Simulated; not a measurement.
# AlV2C (P6_3/mmc): a series of runs

Aim: see how the results for AlV2C move with the level of theory and the settings. Levels: r2SCAN, LDA. Tasks: band structure.

Program: an electronic-structure code. These are calculated values, not measurements. Logs are shortened: lines on timing, memory, paths and dates and some standing lists are left out, and cuts for length are marked.

### Step 1. Starting point

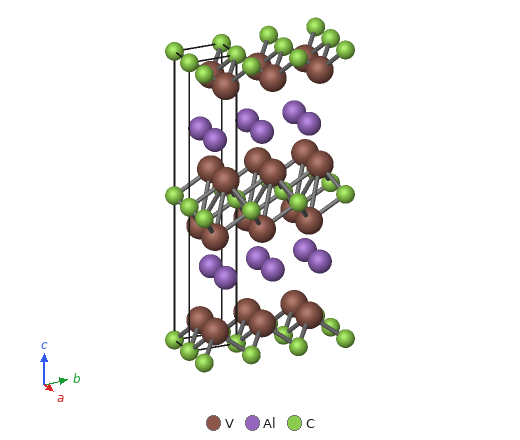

The structure, seen slightly off an axis (vanadium brown, aluminium purple, carbon green).

The cell comes from a database or a generator and needn't be the stable form of this composition.

### Step 2. Band structure, r2SCAN, collinear spin, ferromagnetic start

input.yaml reads:

```yaml
crystal:
  lattice:
    - [2.8875990726, 0.0, 0.0]
    - [-1.4437995363, 2.5007341528, 0.0]
    - [0.0, 0.0, 13.10482311]
  atoms:
    - { symbol: V, position: [0.3333333333, 0.6666666667, 0.91361578], spin: 2.0 }
    - { symbol: V, position: [0.6666666667, 0.3333333333, 0.08638422], spin: 2.0 }
    - { symbol: V, position: [0.6666666667, 0.3333333333, 0.41361578], spin: 2.0 }
    - { symbol: V, position: [0.3333333333, 0.6666666667, 0.58638422], spin: 2.0 }
    - { symbol: Al, position: [0.6666666667, 0.3333333333, 0.75] }
    - { symbol: Al, position: [0.3333333333, 0.6666666667, 0.25] }
    - { symbol: C, position: [0.0, 0.0, 0.5] }
    - { symbol: C, position: [0.0, 0.0, 0.0] }
hamiltonian:
  xc: r2scan
  pseudopotentials: { kind: paw }
magnetization:
  spin_polarized: true
kpoints:
  mp_grid: { grid: [11, 11, 2] }
  band_path:
    path:
      - [[0.0, 0.0, 0.0], [0.5, 0.0, 0.0], [0.3333333333, 0.3333333333, 0.0], [0.0, 0.0, 0.0], [0.0, 0.0, 0.5], [0.5, 0.0, 0.5], [0.3333333333, 0.3333333333, 0.5], [0.0, 0.0, 0.5]]
      - [[0.5, 0.0, 0.5], [0.5, 0.0, 0.0]]
      - [[0.3333333333, 0.3333333333, 0.0], [0.3333333333, 0.3333333333, 0.5]]
    npoints: 10
scf:
  occupations: { method: fermi_dirac, width: 0.05 }
  n_extra_bands: 20
output:
  forces: true
  stress: true
  eigenvalues: true
  fatbands: true
```

Potentials or basis: built-in PAW.

Run with:

```console
dft run input.yaml --threads 4 --pin off --max-ram 11264MiB --backend cpu --events-out ev --progress --plain --runs-dir out
```

Log:

```text
Warning: RAYON_NUM_THREADS=4 ignored (pool sized by the plan → 4); use --threads N
scf.n_extra_bands = 20 over 33 filled bands (N_el = 66.0): the run solves 53 bands
Engine: dft, x86_64-unknown-linux-gnu
Pseudopotentials: kind: paw
Pseudopotential: V, paw, valence charge 13, recommended cutoff 500 eV (meta_gga), V.paw
Pseudopotential: Al, paw, valence charge 3, recommended cutoff 500 eV (meta_gga), Al.paw
Pseudopotential: C, paw, valence charge 4, recommended cutoff 500 eV (meta_gga), C.paw
Functional definition: r2SCAN
  parameter k0 = 0.174
  parameter k1 = 0.065
  parameter a1 = 4.9479
  exchange = r2scan_x(k0 = k0, k1 = k1, a1 = a1)
  correlation = r2scan_c
Crystal: 8 atoms, lattice volume = 94.631 Å³
Basis set: ecut = 500 eV, 2387 PW (Γ), exchange–correlation on 96×96×384 points (64 copies of the dense FFT grid, shifted against one another)
Bands: 53, of which v1, the nominal top of the filled ones, is band 33 counted from 1 (32 counted from 0)
Symmetry: 24 space group operations
Space group: P63/mmc (ITA 194), of the structure as read, at distance tolerance 4.6e-5 Å
Magnetic group: BNS 194.263 (UNI 1493), of the structure as read, at distance tolerance 4.6e-5 Å
k-points: 32 of 242
Non-local potential: V, projectors of the file, l = 0: 3, l = 1: 2, l = 2: 3, l = 3: 1
Non-local potential: Al, projectors of the file, l = 0: 2, l = 1: 2, l = 2: 1
Non-local potential: C, projectors of the file, l = 0: 2, l = 1: 2, l = 2: 1
PAW form: soft (Blöchl's): semilocal exchange-correlation on the pseudo side does not see the compensation charge
PAW frozen core: V, regenerated for the run's functional (the file was generated under x = pbe(κ = 0.804, μ = 0.2195149727645171), c = pbe(β = 0.06672455060314922))
PAW frozen core: Al, regenerated for the run's functional (the file was generated under x = pbe(κ = 0.804, μ = 0.2195149727645171), c = pbe(β = 0.06672455060314922))
PAW frozen core: C, regenerated for the run's functional (the file was generated under x = pbe(κ = 0.804, μ = 0.2195149727645171), c = pbe(β = 0.06672455060314922))
PAW one-centre angular grid: V, 590 points (default); XC on 160 Gauss nodes
PAW one-centre angular grid: Al, 302 points (default); XC on 160 Gauss nodes
PAW one-centre angular grid: C, 302 points (default); XC on 239 of its mesh's 2573 points in the sphere
Initial density: superposition of atomic densities (chi_scale 0.1, normalization cell, long waves kept (reshape's long-wave potential 0.18 eV rms))
Starting moments: Σ|m| = 8 μB on 4 of 8 sites
Initial wavefunctions: pseudopotential atomic-orbital guess
Functional: x = r2scan, c = r2scan; τ floored in thin density (d = 2e-4 eV/Å³)
SCF iter   1: F=—  HF=-13257.614587 eV  |F-HF|=—  |Δ(HF+E_count)|=         —  Δρ=8.87e-2 (↑8.87e-2 ↓5.12e-2)  dr2=1.43e1  dr2_τ=4.06e-1  dr2_m=2.14e0  M=3.947 μB ∫|m|=4.951 μB  β_m=0.59  ethr=3.10e-3  ⟨swp⟩=5.9  Hψ=12157  notcnv=0  defer=48
Mixer restart at iter 1: flushing history
[... 18 lines left out ...]
SCF iter  18: F=—  HF=-13257.163814 eV  |F-HF|=—  |Δ(HF+E_count)|=   2.46e-7  Δρ=6.23e-6 (↑6.23e-6 ↓5.28e-6)  dr2=2.26e-8  dr2_τ=1.20e-9  dr2_m=2.24e-8  M=-0.000 μB ∫|m|=0.000 μB  β_m=0.30  ethr=3.00e-10  ⟨swp⟩=2.0  Hψ=4932  notcnv=0  defer=556  κ⁻¹=1.0e-5(r=8)
SCF iter  19: F=—  HF=-13257.163815 eV  |F-HF|=—  |Δ(HF+E_count)|=   7.15e-7  Δρ=3.64e-6 (↑3.64e-6 ↓3.00e-6)  dr2=1.09e-8  dr2_τ=3.09e-10  dr2_m=8.04e-9  M=0.000 μB ∫|m|=0.000 μB  β_m=0.58  ethr=3.43e-11  ⟨swp⟩=2.3  Hψ=5634  notcnv=0  defer=556  κ⁻¹=3.8e-6(r=8)
SCF iter  20: F=—  HF=-13257.163815 eV  |F-HF|=—  |Δ(HF+E_count)|=   6.42e-8  Δρ=2.37e-6 (↑2.37e-6 ↓1.98e-6)  dr2=5.10e-9  dr2_τ=1.02e-10  dr2_m=3.44e-9  M=0.000 μB ∫|m|=0.000 μB  β_m=0.30  ethr=1.65e-11  ⟨swp⟩=2.0  Hψ=5515  notcnv=0  defer=556  κ⁻¹=4.1e-6(r=8)
SCF iter  21: F=—  HF=-13257.163815 eV  |F-HF|=—  |Δ(HF+E_count)|=   2.13e-8  Δρ=1.15e-6 (↑1.08e-6 ↓1.15e-6)  dr2=1.10e-9  dr2_τ=3.31e-11  dr2_m=6.10e-10  M=0.000 μB ∫|m|=0.000 μB  β_m=0.30  ethr=7.72e-12  ⟨swp⟩=2.0  Hψ=5517  notcnv=0  defer=556  κ⁻¹=6.6e-7(r=8)
SCF iter  22: F=-13257.163815 eV  HF=-13257.163815 eV  |F-HF|=2.98e-10  |Δ(HF+E_count)|=   6.35e-9  Δρ=4.71e-7 (↑3.56e-7 ↓4.71e-7)  dr2=7.16e-10  dr2_τ=4.79e-12  dr2_m=6.35e-11  M=-0.000 μB ∫|m|=0.000 μB  ethr=1.66e-12  ⟨swp⟩=8.3  Hψ=15160  notcnv=0
SCF 1 converged in 22 iterations: F = -13257.163815 eV  dr2 = 7.16e-10
WARN: the starting moments were not kept: the SCF closed with an absolute magnetisation of 2.7e-5 μB, where they sum to 8 μB in size (4 sites). That is at most 0.1 of that sum. Measured as dr2_m measures the in/out step, that magnetisation stands 7.3e-11 eV from none, at or under the dr2_threshold of 1.0e-7 eV: it is no larger than a step whose dr2_m would equal this threshold. The system may hold no moment; this SCF shows only that its start led to no more than that. To try another start: raise the starting moments (crystal.atoms[].spin, magnetization.per_species, magnetization.initial_magnetization, or on a non-collinear deck that types none of these the spinor_matrix: blocks that start its atoms; where the total moment is fixed, keep their sum and leave initial_magnetization as it is; typed ones take the place of any that the run laid by itself, positive ones on a crystal's lanthanoids without a Hubbard term where scf.initial_density.shell_occupations: [] is typed) or, if the notice of its spin-set hold's release reads "site moments contracting" or "site moments show no strong build", lengthen the hold (scf.mixing.spin_hold: { on: { confirm: 4 } }). Each may lead to a state that holds a moment. A second SCF, from the converged charge density, with the starting moments and any scf.initial_density.shell_occupations laid on it anew, would have followed, and was not run: the deck does not ask for one (magnetization.retry_lost_moments is false, the default). To let it run, set magnetization.retry_lost_moments: true and run the deck again, where that key's refused combinations let it; where memory then withholds it, that run's warning says so.
this state was not tested for a lower state beside it, because the mixer in use, unlike msr1, does not test its closes by its own steps (another_mixer; see scf.mixing.algorithm and scf.lower_state_search)
NSCF: frozen V_eff on 93 k-points
SCF converged after 22 iterations
Magnetization: -0.0000 μB (33.0000 up, 33.0000 down)
Absolute magnetization: 0.0000 μB (∫|ρ↑−ρ↓|, with the PAW one-centre terms)
Spin contamination: 0.0000 ħ² per cell (⟨S²⟩ above its minimum at these occupations)
Per-site moments (μB) at R_I (Å): [(-2.825268833669768e-6, 0.8312613470405035), (-2.825268833711201e-6, 0.8312613470405033), (-2.8252688337032857e-6, 0.8312613470405033), (-2.825268833667504e-6, 0.8312613470405033), (-1.1336708935917347e-6, 1.1203619829493645), (-1.1336708937087171e-6, 1.1203619829493647), (-4.7193145230468886e-7, 0.8312613470405033), (-4.7193145235973123e-7, 0.8312613470405033)]
Free energy (F): -13257.163815 eV
Harris-Foulkes:  -13257.163815 eV  (|F-HF|=2.98e-10)
Internal energy: -13257.131118 eV  (E = F + TS)
E sigma→0 (E₀):  -13257.147466 eV
Entropy (-TS):   -0.032697 eV (-4.087 meV/atom)
Fermi energy:    13.977045 eV
--- Per-component energies (eV) ---
  E_band       = -721.841489
  E_kinetic    = 1577.495909
  E_local      = -6458.854451  (includes V_loc(G=0)·N_el)
  E_nonlocal   = -116.145397
  E_hartree    = 2994.688957
  E_xc         = -679.919104
  E_vxc        = -937.392621  (∫ρ·V_xc dr)
  E_paw        = -5630.708019  (= ΣΔE_a)
  E_vpaw       = -834.996182  (= ΣTr[D̂ρ^β])
  E_aug_tail   = 0.000720  (compensation charges beyond the density's cutoff)
  E_vtau       = 58.675099  (kinetic-family band-sum trace: ∫τ·v_τ [+ j·A + Jᵃ·Aᵃ] dr)
  E_ewald      = -4942.456847
  E_core_change = -1.232887  (= ΣΔE_core)
  E_smearing   = -0.032697  (= −TS)
  E_closure    = -0.000000  (closes the sum)
  Σ components = -13257.163815   (vs F -13257.163815, Δ=0.00e0)
--- Forces (eV/Å), atoms counted from 1 ---
  atom   1  V     -0.00000000    -0.00000000     0.22262269
  atom   2  V     -0.00000000     0.00000000    -0.22262269
  atom   3  V     -0.00000000     0.00000000     0.22262269
  atom   4  V      0.00000000    -0.00000000    -0.22262269
  atom   5  Al    -0.00000000     0.00000000     0.00000000
  atom   6  Al    -0.00000000    -0.00000000     0.00000000
  atom   7  C      0.00000000    -0.00000000     0.00000000
  atom   8  C      0.00000000     0.00000000     0.00000000
  max |Σ_I F_I| component: 9.25e-17 eV/Å
--- Stress (GPa, compression-positive) ---
       -0.974646       0.000000       0.000000
        0.000000      -0.974646       0.000000
        0.000000       0.000000      -0.596704
  P = ⅓ Tr σ = -0.8487 GPa (-8.487 kbar)
--- Band table (eV; the first three rows and the last of 64) ---
  k-point 0 ↑: bands = ["-53.1245", "-53.1244", "-53.0664", "-53.0664", "-26.0359", "-26.0333", "-25.6942", "-25.6914", "-25.6249", "-25.6249", "-25.6249", "-25.6249", "-25.5882", "-25.5882", "-25.5881", "-25.5881", "0.4092", "0.4990", "4.3150", "4.9521", "6.9382", "8.1126", "10.5419", "10.5419", "10.5449", "10.5449", "10.6033", "11.6846", "12.9179", "13.3101", "13.7587", "13.7587", "13.7742", "13.7742", "14.5354", "14.5354", "14.5761", "14.5761", "15.4067", "15.4067", "15.4606", "15.4606", "17.3208", "17.6562", "19.2988", "19.9152", "19.9152", "19.9834", "19.9834", "20.3193", "24.0750", "25.5848", "27.1525"]
  k-point 1 ↑: bands = ["-53.1244", "-53.1244", "-53.0664", "-53.0664", "-26.0346", "-26.0346", "-25.6928", "-25.6928", "-25.6249", "-25.6249", "-25.6249", "-25.6249", "-25.5882", "-25.5882", "-25.5882", "-25.5882", "0.4530", "0.4530", "4.5908", "4.5908", "7.5209", "7.5209", "10.5434", "10.5434", "10.5434", "10.5434", "11.1514", "11.1514", "13.1547", "13.1547", "13.7664", "13.7664", "13.7664", "13.7664", "14.5552", "14.5552", "14.5552", "14.5552", "15.4342", "15.4342", "15.4342", "15.4342", "17.4625", "17.4625", "19.7952", "19.7952", "19.9490", "19.9490", "19.9490", "19.9490", "24.8000", "24.8000", "27.3590"]
  k-point 2 ↑: bands = ["-53.1192", "-53.1191", "-53.0632", "-53.0632", "-26.0274", "-26.0250", "-25.7044", "-25.7020", "-25.6479", "-25.6475", "-25.6355", "-25.6355", "-25.6150", "-25.6148", "-25.5917", "-25.5917", "0.5501", "0.6311", "4.5192", "5.1008", "7.1549", "8.2753", "9.9508", "10.2975", "10.5618", "10.5648", "11.0311", "11.6573", "12.9324", "13.3862", "13.5133", "13.5442", "13.8868", "13.9060", "14.2656", "14.4757", "14.5096", "14.5205", "15.4436", "15.4663", "15.5238", "15.5525", "17.4316", "17.9245", "19.4784", "19.7281", "19.8168", "19.9168", "19.9917", "20.6851", "24.5156", "24.6218", "24.8965"]
  k-point 31 ↓: bands = ["-53.0388", "-53.0388", "-53.0327", "-53.0327", "-25.9767", "-25.9767", "-25.9416", "-25.9416", "-25.8975", "-25.8975", "-25.8126", "-25.8126", "-25.7222", "-25.7222", "-25.7074", "-25.7074", "2.5186", "2.5186", "8.2814", "8.2814", "8.8681", "8.8681", "9.7839", "9.7839", "10.7349", "10.7349", "11.1977", "11.1977", "11.9707", "11.9707", "12.2958", "12.2958", "13.2005", "13.2005", "15.0581", "15.0581", "15.5302", "15.5302", "16.2077", "16.2077", "16.2210", "16.2210", "16.5579", "16.5579", "17.9278", "17.9278", "18.7211", "18.7211", "18.9238", "18.9238", "20.0555", "20.0555", "21.4176"]
```

It took 85 s on 4 threads of Intel Xeon at 2.50GHz (Skylake/Cascade Lake), shared host; peak memory 0.98 GiB.

Results:

```
Free energy            : -13257.1638 eV
Pressure               : -0.8 GPa
Largest force          : 0.223 eV/Å
Band gap on the k mesh : none (metal or under the smearing width)
Net moment             : 0.00 μB per cell
Absolute moment        : 0.00 μB per cell
```

Forces on the atoms (eV/Å):
```
V    0.000  0.000  0.223
V    0.000  0.000 -0.223
V    0.000  0.000  0.223
V    0.000  0.000 -0.223
Al   0.000  0.000  0.000
Al   0.000  0.000  0.000
C    0.000  0.000  0.000
C    0.000  0.000  0.000
```

Levels at the corners of the path, in eV from the Fermi level:
Spin up:
```
point  band 31  band 32  band 33  band 34  band 35  band 36  band 37  band 38
    Γ    -0.22    -0.22    -0.20    -0.20     0.56     0.56     0.60     0.60
    M    -1.73    -1.72     0.73     1.02     1.15     1.17     1.83     1.90
    K    -1.87    -1.87    -1.32    -0.37     1.16     1.16     1.44     1.44
    Γ    -0.22    -0.22    -0.20    -0.20     0.56     0.56     0.60     0.60
    A    -0.21    -0.21    -0.21    -0.21     0.58     0.58     0.58     0.58
    L    -1.72    -1.72     0.96     0.96     1.10     1.10     1.92     1.92
    H    -1.78    -1.78    -0.83    -0.83     1.10     1.10     1.53     1.53
    A    -0.21    -0.21    -0.21    -0.21     0.58     0.58     0.58     0.58
    L    -1.72    -1.72     0.96     0.96     1.10     1.10     1.92     1.92
    M    -1.73    -1.72     0.73     1.02     1.15     1.17     1.83     1.90
    K    -1.87    -1.87    -1.32    -0.37     1.16     1.16     1.44     1.44
    H    -1.78    -1.78    -0.83    -0.83     1.10     1.10     1.53     1.53
```
Spin down:
```tsv
point	band 32	band 33	band 34	band 35	band 36	band 37
Γ	-0.22	-0.20	-0.20	0.56	0.56	0.60
M	-1.72	0.73	1.02	1.15	1.17	1.83
K	-1.87	-1.32	-0.37	1.16	1.16	1.44
Γ	-0.22	-0.20	-0.20	0.56	0.56	0.60
A	-0.21	-0.21	-0.21	0.58	0.58	0.58
L	-1.72	0.96	0.96	1.10	1.10	1.92
H	-1.78	-0.83	-0.83	1.10	1.10	1.53
A	-0.21	-0.21	-0.21	0.58	0.58	0.58
L	-1.72	0.96	0.96	1.10	1.10	1.92
M	-1.72	0.73	1.02	1.15	1.17	1.83
K	-1.87	-1.32	-0.37	1.16	1.16	1.44
H	-1.78	-0.83	-0.83	1.10	1.10	1.53
```

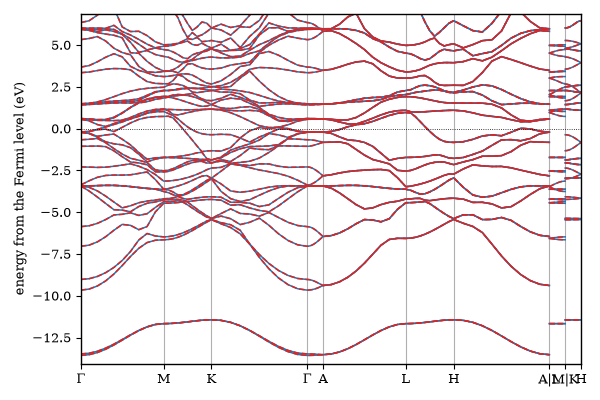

Bands along the path; spin up solid blue, spin down dashed red. Deeper bands lie below the picture.

Caveat: the magnetic or orbital state may not be the lowest; the starting moments weren't kept.

[end of part 1 of 2]
